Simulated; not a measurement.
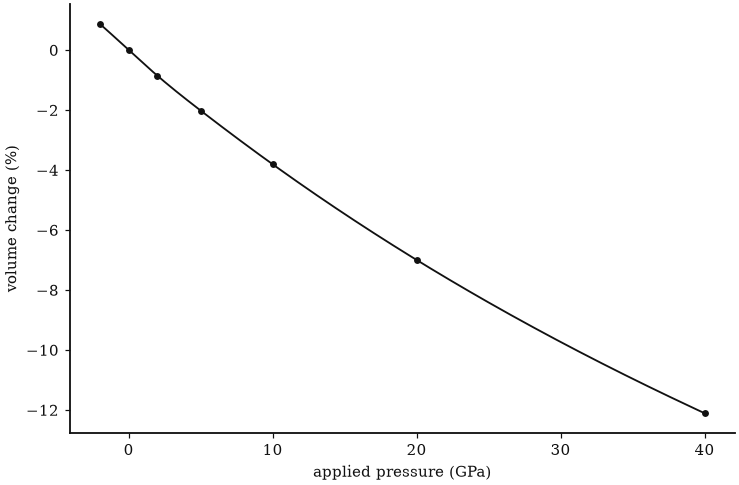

The plot gives the computed volume change against applied pressure for ZrO₂, space group Fm-3m (No. 225).

Structure:
```yaml
crystal:
  lattice:
    - [0.00000, 2.55790, 2.55790]
    - [2.55790, 0.00000, 2.55790]
    - [2.55790, 2.55790, 0.00000]
  atoms:
    - { symbol: Zr, position: [0.00000, 0.00000, 0.00000] }
    - { symbol: O, position: [0.25000, 0.25000, 0.25000] }
    - { symbol: O, position: [0.75000, 0.75000, 0.75000] }
```

Method: volume, enthalpy and cell of a crystal along a series of hydrostatic pressures at zero temperature, keeping its symmetry; changes are against the given cell; the k mesh follows the cell and the gap; plane waves with PAW datasets, Γ-centred k mesh; energies extrapolated to zero smearing. Level: PBE, no spin polarisation.

| setting | value |
| --- | --- |
| wave cutoff | 420 eV |
| occupations | Gaussian |
| k mesh at zero pressure | 8×8×8 |
| smearing width at zero pressure | 0.02 eV |

From this curve and the settings, what does the calculation give for the band gap, change of a and enthalpy change at the same points?

The band gap stays open and runs from 3.293 eV at applied pressure −2 GPa to 3.664 eV at 40 GPa. The change of a falls from 0.29 % at applied pressure −2 GPa to −4.21 % at 40 GPa. The enthalpy change rises from −0.14 eV/atom at applied pressure −2 GPa to 2.60 eV/atom at 40 GPa.

| applied pressure (GPa) | band gap (eV) | change of a (%) | enthalpy change (eV/atom) |
| --- | --- | --- | --- |
| −2 | 3.293 | 0.29 | −0.14 |
| 0 | 3.317 | 0.00 | 0.00 |
| 2 | 3.341 | −0.29 | 0.14 |
| 5 | 3.375 | −0.68 | 0.34 |
| 10 | 3.425 | −1.29 | 0.68 |
| 20 | 3.516 | −2.39 | 1.34 |
| 40 | 3.664 | −4.21 | 2.60 |

Run times: 7 timed runs behind this (inputs of 3 atoms) took 1.9 to 6.8 s of wall time each (median 2.9 s), on 1 to 4 threads of Arm Neoverse V2 or Intel Xeon Platinum 8488C (Sapphire Rapids). Of these: PBE cell relaxation, 1.9 s on 4 threads. Launch command of the longest: `dft run input.yaml --threads 1 --pin off --max-ram 2560MiB --backend cpu --events-out ev --progress --plain --runs-dir out`. The hosts were shared, and the program was a development build.
